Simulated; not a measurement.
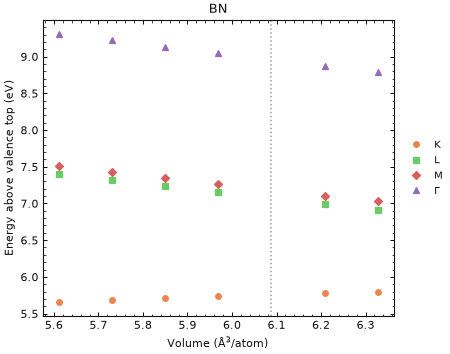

Lowest conduction level at each named k point, counted from the valence-band top at Γ. One run is left out (dotted line).

System: wurtzite BN, space group P6_3mc, 4 atoms in the cell. The cell is scaled at fixed shape and fractional positions. At 5.97 Å³/atom, a = 2.554 Å, c = 4.227 Å (hexagonal axes). Computed with an electronic-structure code: r2SCAN, all-electron LAPW, no spin polarisation, no spin-orbit coupling, 12×12×6 k mesh.

```
      volume  K (eV)  L (eV)  M (eV)  Γ (eV)  pressure (GPa)
5.61 Å³/atom    5.65    7.40    7.50    9.31            21.2
5.73 Å³/atom    5.68    7.32    7.42    9.22            11.8
5.85 Å³/atom    5.71    7.24    7.34    9.13             3.2
5.97 Å³/atom    5.74    7.15    7.26    9.04            −4.7
6.21 Å³/atom    5.78    6.99    7.10    8.87           −18.3
6.33 Å³/atom    5.80    6.91    7.03    8.79           −24.2
```

Estimate the values at 6.09 Å³/atom.

Answer. Fits through the other points against the logarithm of the volume give 5.76 eV at K, 7.07 eV at L, 7.18 eV at M and 8.96 eV at Γ (straight lines). The run itself gives 5.76, 7.07, 7.18 and 8.96 eV, within 0.01 eV of the estimates.

LDA, GGA and most meta-GGA functionals understate gaps. The usual form of BN is layered hexagonal.

Wall time of the runs with 4 atoms in the input: r2SCAN single point (6 runs), 13 to 14 s each on 2 threads of Arm Neoverse V1; r2SCAN band structure, 25 s on 2 threads of AMD EPYC 7R43 (Zen 3). This isn't a like-for-like benchmark. The hosts were shared, so the times are rough. The program was a development build.
